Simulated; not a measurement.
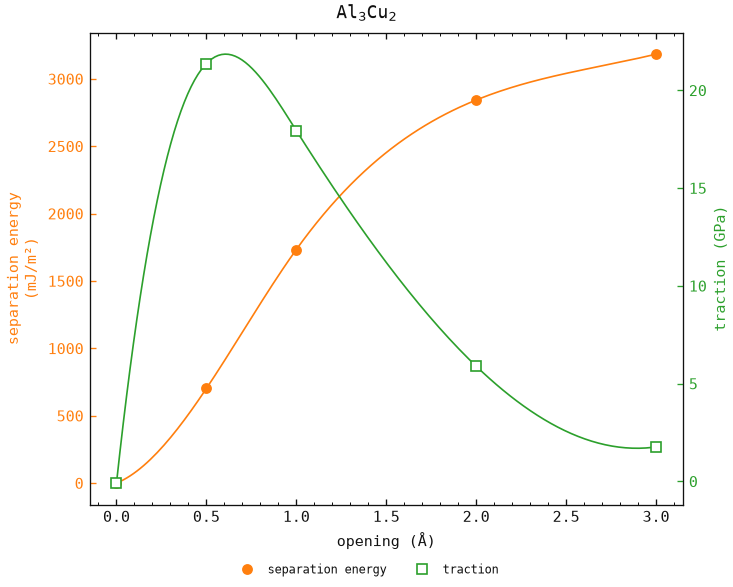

The plot gives the computed separation energy and traction against opening for Al₃Cu₂, space group P-3m1 (No. 164).

Starting cell:
```
CELL_PARAMETERS angstrom
-4.10181 0.00000 0.00000
-2.05091 -3.55227 0.00000
0.00000 0.00000 9.97972
ATOMIC_POSITIONS crystal
Al 0.00000 0.00000 0.53995
Al 0.00000 0.00000 0.03995
Al 0.33333 0.33333 0.71504
Al 0.33333 0.33333 0.21504
Al 0.66667 0.66667 0.86486
Al 0.66667 0.66667 0.36486
Cu 0.33333 0.33333 0.96003
Cu 0.33333 0.33333 0.46003
Cu 0.66667 0.66667 0.61987
Cu 0.66667 0.66667 0.11987
```

Calculation: rigid opening of a crystal across a plane by lengthening cell vector c along the normal, one cut a cell, unrelaxed, by plane-wave density functional theory with PAW datasets, free energies less that of the undisturbed cell; scalar-relativistic. Level: r2SCAN, no spin polarisation.

wave cutoff 500 eV; k mesh 13×13×5; occupations Gaussian; smearing width 0.15 eV; k shift (0, 0, 0) (mesh steps); start relaxed; height of the cut 0 (fraction of cell vector c).

Q: How does the separation energy vary with opening?

A: It rises from 0.0 mJ/m² at opening 0.0 Å to 3183.8 mJ/m² at 3.0 Å.

Q: What does the traction do across the range?

A: It goes from −0.09 GPa at opening 0.0 Å to 1.76 GPa at 3.0 Å, not monotonically, with a high of 21.37 GPa at 0.5 Å.

Timing: 5 of the runs behind this (r2SCAN single point; inputs of 10 atoms) took 2.9 to 4.4 min of wall time each (median 3.1 min), on 2 threads of Intel Xeon at 2.5 GHz (Skylake/Cascade Lake). Launch command: `dft run input.yaml --threads 2 --pin off --max-ram 5120MiB --backend cpu --events-out ev --progress --plain --runs-dir out`. The hosts were shared with other jobs. The program was a development build.
